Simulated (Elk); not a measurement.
Take the following structure.

```xyz
8
Lattice="6.0720 0.0000 0.0000 0.0000 6.0720 0.0000 0.0000 0.0000 6.0720" Properties=species:S:1:pos:R:3 pbc="T T T"
Hg    0.0000    0.0000    0.0000
Se    1.5180    1.5180    1.5180
Hg    0.0000    3.0360    3.0360
Se    1.5180    4.5540    4.5540
Hg    3.0360    0.0000    3.0360
Se    4.5540    1.5180    4.5540
Hg    3.0360    3.0360    0.0000
Se    4.5540    4.5540    1.5180
```

### What does this file describe?

It has the composition HgSe. Its lattice is face-centred cubic, its space group F-43m (No. 216). The structure is of the kind named zinc blende (sphalerite type). The cell comprises 4 formula units: 4 Hg, 4 Se. About every Hg there are four Se in a tetrahedral arrangement at 2.63 Å. Se is surrounded by four Hg in a tetrahedral arrangement at 2.63 Å. The bonds build a three-dimensional framework.

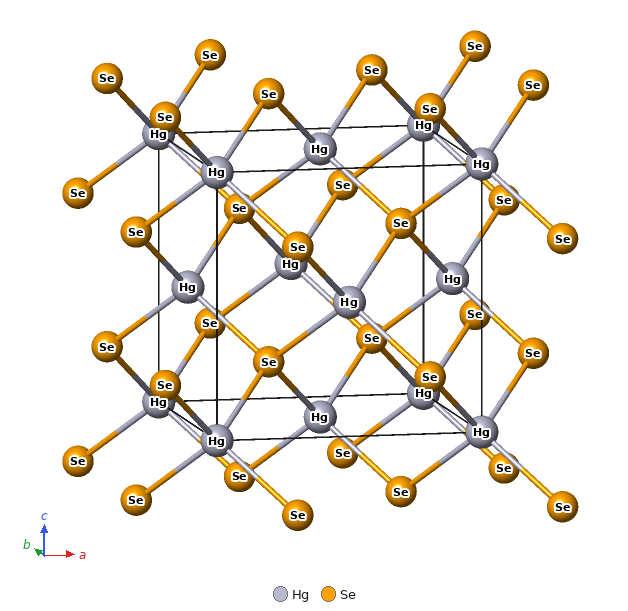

The crystal in a ball-and-stick representation, seen slightly off an axis. The conventional unit cell is outlined; an atom on or near a face, edge or corner is repeated at each equivalent position. Some atoms of the next cells are drawn as well. Colours: mercury light grey, selenium orange.

The initial geometry was a structure as deposited in the Crystallography Open Database. Earlier steps of the study may have refined or changed the cell and positions. It was run through Elk as a DFT input.

Timing: a run of the Elk calculation behind this (2 atoms in its input) took 2.9 min on one thread of Intel Xeon 6975P-C (Granite Rapids). The command was `OMP_NUM_THREADS=1 elk`. The host was shared with other jobs.
